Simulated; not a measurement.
System: MoS₂, space group R-3m (No. 166).

Starting cell:
```
CELL_PARAMETERS angstrom
1.56711 0.90477 5.95452
-1.56711 0.90477 5.95452
0.00000 -1.80954 5.95452
ATOMIC_POSITIONS crystal
Mo 0.00000 0.00000 0.00000
S 0.75638 0.75638 0.75638
S 0.24362 0.24362 0.24362
```

Input of one of the runs behind the figure:
```
crystal:
  lattice:
    - [1.5717106173, 0.907427548, 5.9736887015]
    - [-1.5717106173, 0.907427548, 5.9736887015]
    - [0.0, -1.814855096, 5.9736887015]
  atoms:
    - { symbol: Mo, position: [0.0, 0.0, 0.0] }
    - { symbol: S, position: [0.7556572653, 0.7556572653, 0.7556572653] }
    - { symbol: S, position: [0.2443427347, 0.2443427347, 0.2443427347] }
basis:
  ecutwfc: 420
kpoints:
  mp_grid: { grid: [15, 15, 15] }
hamiltonian:
  xc: pbe
  dispersion: d3bj
scf:
  occupations: { method: gaussian, width: 0.1 }
output:
  forces: true
  stress: true
  eigenvalues: true
relax:
  adjacent_minimum: "off"
  f_tol: 0.005
  max_steps: 80
  cell: { stress_tol: 0.05 }
```

Launched with:
```bash
dft run input.yaml --threads 1 --pin off --max-ram 2560MiB --backend cpu --events-out ev --progress --plain --runs-dir out
```

How it was computed, with an electronic-structure code: third-order Birch-Murnaghan fit to density functional energies at scaled volumes of the given relaxed cell, shape and atoms relaxed at each volume (as far as symmetry leaves them free); energies count from the fitted minimum; plane waves with PAW datasets, Γ-centred k mesh. Level: PBE with D3(BJ), no spin polarisation.

- wave cutoff: 420 eV
- k mesh: 15×15×15
- occupations: Gaussian
- smearing width: 0.1 eV

Predict the energy above the minimum and pressure against volume. The volume takes the values 14.859, 15.366, 15.872, 16.379, 16.885, 17.392, 17.899, 18.574 Å³/atom.

A third-order Birch–Murnaghan fit gives V0 = 16.89 Å³/atom, B0 = 51.9 GPa. The energy above the minimum is 60.1 meV/atom at volume 14.859 Å³/atom and 19.4 meV/atom at 18.574 Å³/atom; the lowest computed point is at volume 16.885 Å³/atom (−0.2 meV/atom), and no other minimum shows. The pressure falls from 11.37 GPa at volume 14.859 Å³/atom to −2.94 GPa at 18.574 Å³/atom, and changes sign near 16.89 Å³/atom. The solid is metallic at every point.

| volume (Å³/atom) | energy above the minimum (meV/atom) | pressure (GPa) |
| --- | --- | --- |
| 14.859 | 60.1 | 11.37 |
| 15.366 | 30.7 | 7.47 |
| 15.872 | 12.2 | 4.35 |
| 16.379 | 2.5 | 1.83 |
| 16.885 | −0.2 | 0.00 |
| 17.392 | 2.3 | −1.40 |
| 17.899 | 8.2 | −2.29 |
| 18.574 | 19.4 | −2.94 |

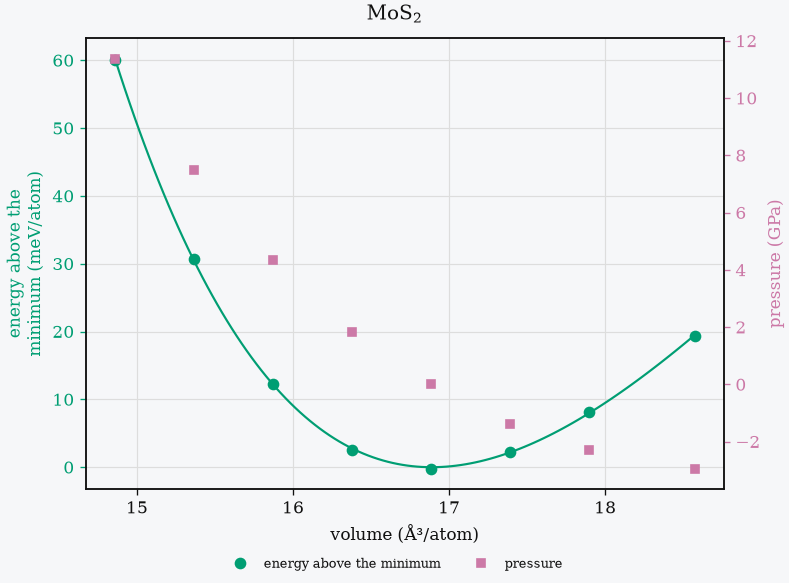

Caveats: pressure derivative unusual.

Wall times with 3 atoms in the input, where recorded: PBE+D3(BJ) fixed-volume relaxation (7 runs), 81 s to 1.9 min each; PBE+D3(BJ) cell relaxation, 1.7 min. They ran on one thread of Intel Xeon Platinum 8259CL (Skylake/Cascade Lake). Each time covers all that its run computed. The hosts were shared, so the times are rough. The program was a development build.
